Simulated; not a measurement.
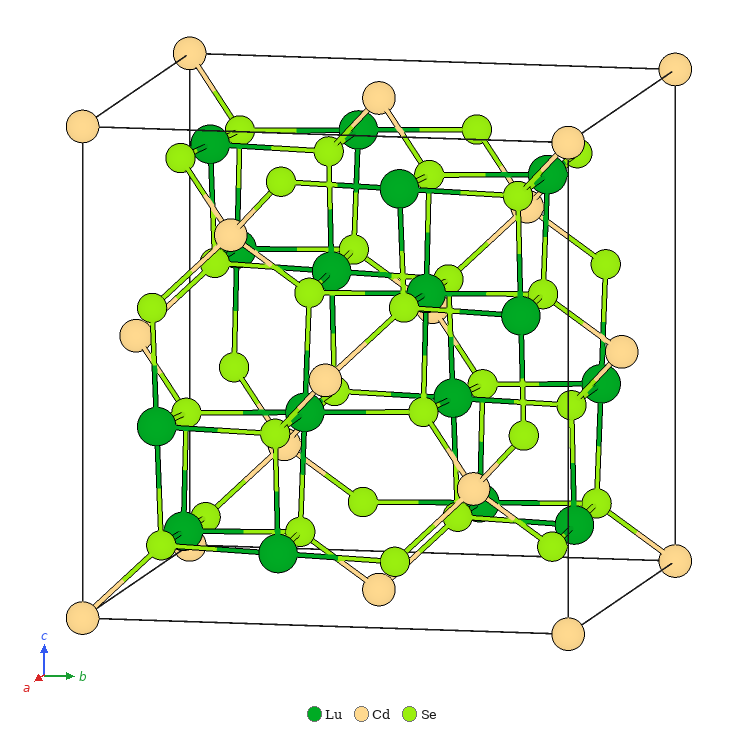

The crystal in a ball-and-stick representation, seen slightly off an axis. The wireframe shows the conventional unit cell.

Lu2CdSe4, spinel, space group Fd-3m (No. 227), a = 11.555 Å, b = 11.555 Å, c = 11.555 Å, α = 90.00°, β = 90.00°, γ = 90.00°. The starting point was a structure listed in the Materials Project. Earlier steps of the study may have refined or changed the cell and positions. A calculation with the program used it as input.

This one geometry was computed with an electronic-structure code (DFT, plane waves, PAW) at five levels of theory: HSE06, PBE, PBE0, PBE with spin-orbit coupling and r2SCAN. It was relaxed beforehand with r2SCAN.

How does the band gap change with the level of theory?

Answer. PBE with spin-orbit coupling: a gap of 0.48 eV, direct; PBE: a gap of 0.62 eV, direct; r2SCAN: a gap of 1.09 eV, direct; HSE06: a gap of 1.52 eV, direct; PBE0: a gap of 2.20 eV, direct.

Collect the results in a table.

Answer.
| level | cutoff (eV) | k-mesh of the run's cell | gap (eV) | pressure (GPa) |
| --- | --- | --- | --- | --- |
| HSE06 | 420 | 2×2×2 | 1.52 | 0.9 |
| PBE | 420 | 4×4×4 | 0.62 | 1.3 |
| PBE0 | 420 | 2×2×2 | 2.20 | 0.9 |
| PBE with spin-orbit coupling | 420 | 4×4×4 | 0.48 | 1.2 |
| r2SCAN | 500 | 4×4×4 | 1.09 | 0.0 |

Gaps are taken on the k-mesh, the band path or extra points of each run.

Run times: 5 timed runs behind this (inputs of 14 atoms) took 12 to 88 s of wall time each (median 20 s), on one NVIDIA H100 GPU, with 2 threads of AMD EPYC 7R13 (Zen 3). Among them: r2SCAN single point, 12 s; PBE band structure, 17 s; HSE06 single point, 82 s; PBE0 single point, 88 s. The times give a sense of scale, and aren't a controlled comparison. The hosts were shared, and the program was a development build.
